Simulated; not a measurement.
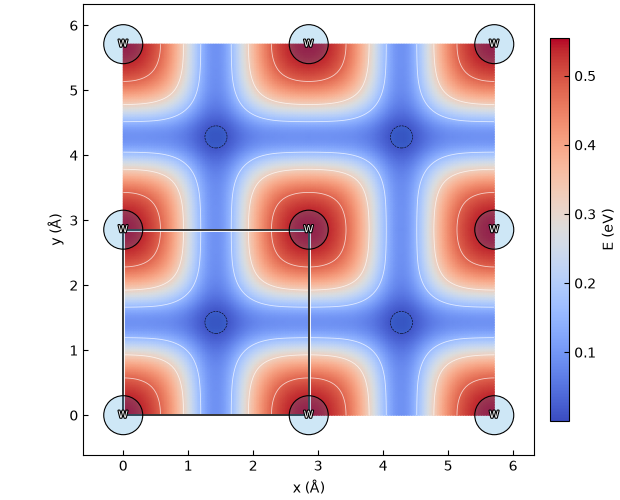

Cl on a W(100) slab cut from the Fm-3m phase, its upper half relaxed before the scan (12 atoms of substrate and one adsorbate in a 2 × 2 cell). 
- Cl is moved over the surface cell; relaxed at each place: the height of the adsorbate's atoms; substrate rigid; the origin of the map has the adsorbate above W9.
- Places are given modulo a cell vector. The map is drawn in real space over the plane of the surface.
- Grid: 6 × 6 points; 10 points were computed and 26 follow by symmetry.
- Places are given in fractions of the 1 × 1 surface cell.
- All energies are given in eV relative to the lowest grid point.
- Computed with an electronic-structure code, DFT PBE, scalar-relativistic, plane waves, PAW. Settings: cutoff 420 eV, k-mesh 5×5×1, gaussian smearing 0.1 eV, no spin polarisation.

The picture shows a smooth colour map with a few white contour lines, labelled circles for the atoms of the top layer and small ones for the second layer, the outline of one cell of the 2 × 2 shown. Between grid points the surface is interpolated.

The lowest grid point is at a fourfold hollow over a second-layer W atom, (3/6, 3/6) of the cell vectors. The highest grid point, the top site over a surface W atom, (0/6, 0/6) of the cell vectors, lies 0.555 eV above the lowest. On the interpolated surface the easiest way out of the lowest well to its copy in the next cell or period passes a barrier of about 0.092 eV. At the lowest point the adsorbate has 4 W at 2.64 Å as nearest neighbours, at the highest 1 W at 2.33 Å. Its relaxed height above the top atom is 1.70 Å at the lowest and 2.33 Å at the highest point.

Cl is replaced by O; all else is set up alike. The runs have no spin polarisation; a magnetic state may lie lower.

> What will the new map look like?

The minimum (interpolated where it lies between grid points) moves from a fourfold hollow over a second-layer W atom, (3/6, 3/6) of the cell vectors to a bridge site between two W atoms, (0/6, 3/6) of the cell vectors. The span from the lowest to the highest grid point grows from 0.555 to 0.775 eV. The easiest pass out of the lowest well goes from about 0.092 to about 0.18 eV on the interpolated surfaces. Higher wells of the new map: a fourfold hollow over a second-layer W atom, (3/6, 3/6) of the cell vectors, 0.084 eV up (that grid point lay 0.000 eV up before). In the new map: at the lowest point the adsorbate has 2 W at 1.97 Å as nearest neighbours, at the highest 1 W at 1.76 Å. Its relaxed height above the top atom is 1.35 Å at the lowest and 1.76 Å at the highest point.

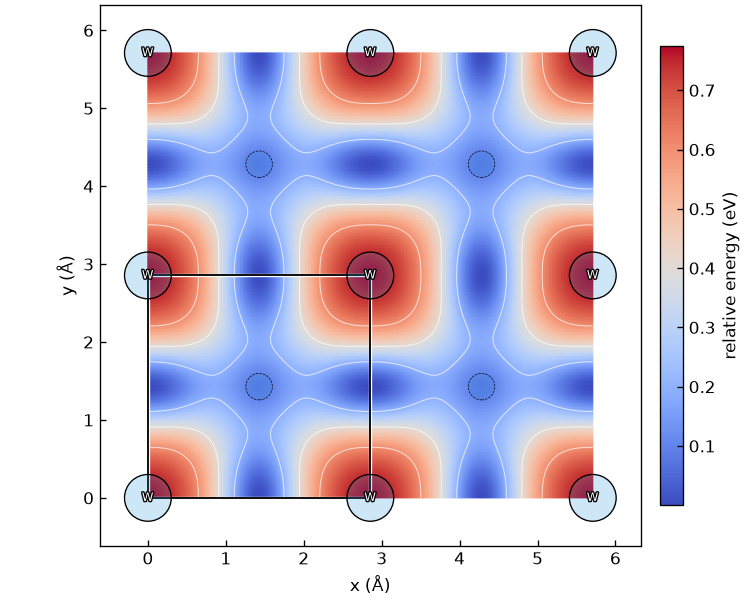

The map after the change, on a colour scale of its own. In the figure: a smooth colour map with a few white contour lines, labelled circles for the atoms of the top layer and small ones for the second layer, the outline of one cell of the 2 × 2 shown. Between grid points the surface is interpolated.

PAW datasets: the set soft_1.

Cost: of two timed runs behind this (inputs of 13 atoms), the shorter took 6.8 min of wall time and the longer 8.6 min, on 4 threads of Arm Neoverse V2 or Intel Xeon Platinum 8259CL (Skylake/Cascade Lake). Launch command: `dft run input.yaml --threads 4 --pin off --max-ram 12288MiB --backend cpu --events-out ev --progress --plain --runs-dir out`. The hosts were shared, and the program was a development build.
